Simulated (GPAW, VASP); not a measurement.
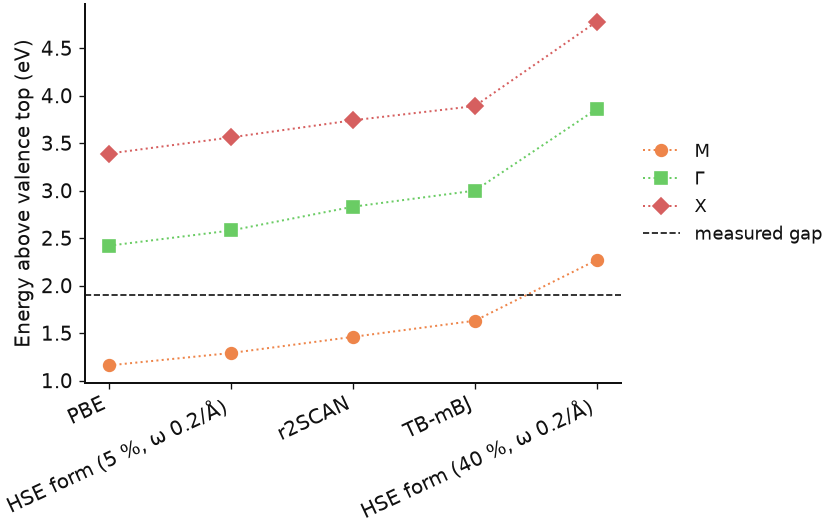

Lowest conduction level at each named k point, counted from the valence-band top at Γ, by several methods on one cell of PbO, space group P4/nmm (No. 129), 4 atoms in the cell; a = 3.990 Å, c = 5.010 Å (tetragonal axes). All runs are without spin-orbit coupling and carry no moments. The dashed line is the measured gap, 1.90 eV (arXiv:1210.8405).

### How far does each method lie from the measured gap?

The misses are −0.74 eV for PBE, −0.61 eV for HSE form (5 %, ω 0.2/Å), −0.44 eV for r2SCAN, −0.27 eV for TB-mBJ and +0.37 eV for HSE form (40 %, ω 0.2/Å). The measured value also holds zero-point and thermal shifts and spin-orbit coupling, which these runs lack.

### Does HSE form (40 %, ω 0.2/Å) shift these levels rigidly from PBE?

The shifts are +1.11 eV at M, +1.44 eV at Γ and +1.39 eV at X: a spread of 0.33 eV on a mean of 1.31 eV, so one shift describes them only roughly.

### How do the methods rank at M?

From low to high: PBE 1.16, HSE form (5 %, ω 0.2/Å) 1.29, r2SCAN 1.46, TB-mBJ 1.63, HSE form (40 %, ω 0.2/Å) 2.27 eV.

```csv
method,program,M (eV),Γ (eV),X (eV)
PBE,VASP,1.16,2.42,3.39
"HSE form (5 %, ω 0.2/Å)",VASP,1.29,2.58,3.56
r2SCAN,VASP,1.46,2.83,3.74
TB-mBJ,GPAW,1.63,3.00,3.89
"HSE form (40 %, ω 0.2/Å)",VASP,2.27,3.86,4.78
```

Settings. PBE: VASP PAW PBE potentials, release 64 (Pb_d, O), 8×8×6 k mesh, 520 eV cutoff, Gaussian smearing of 0.02 eV (VASP 6.6.1). HSE form (5 %, ω 0.2/Å): VASP PAW PBE potentials, release 64 (Pb_d, O), 4×4×3 k mesh, 520 eV cutoff, Fermi-Dirac smearing of 0.05 eV (VASP 6.6.1). r2SCAN: VASP PAW PBE potentials, release 64 (Pb_d, O), 8×8×6 k mesh, 520 eV cutoff, Gaussian smearing of 0.02 eV (VASP 6.6.1). TB-mBJ: GPAW PAW data sets for LDA (gpaw-data 1.2.1), 4×4×4 k mesh, 800 eV cutoff, Fermi-Dirac smearing of 0.05 eV (GPAW). HSE form (40 %, ω 0.2/Å): VASP PAW PBE potentials, release 64 (Pb_d, O), 4×4×3 k mesh, 520 eV cutoff, Fermi-Dirac smearing of 0.05 eV (VASP 6.6.1).

These are five of the 13 methods that were run on this cell. The runs come from different programs and meshes, which adds differences of its own. Spin-orbit coupling is left out, which matters for Pb. HSE form (5 %, ω 0.2/Å), r2SCAN, TB-mBJ and HSE form (40 %, ω 0.2/Å): the PAW data sets were made with another functional. HSE form (5 %, ω 0.2/Å) and HSE form (40 %, ω 0.2/Å): the k mesh is thin for exact exchange. TB-mBJ: the k mesh is coarse. TB-mBJ: this is a model potential built to give gaps, with no total energy. HSE form (40 %, ω 0.2/Å): so large a share of exact exchange usually overstates gaps.

Wall times: TB-mBJ single point in GPAW, 3.2 min on one thread. Between them, the runs used one thread of Intel Xeon 6975P-C (Granite Rapids). The hosts were shared with other jobs.
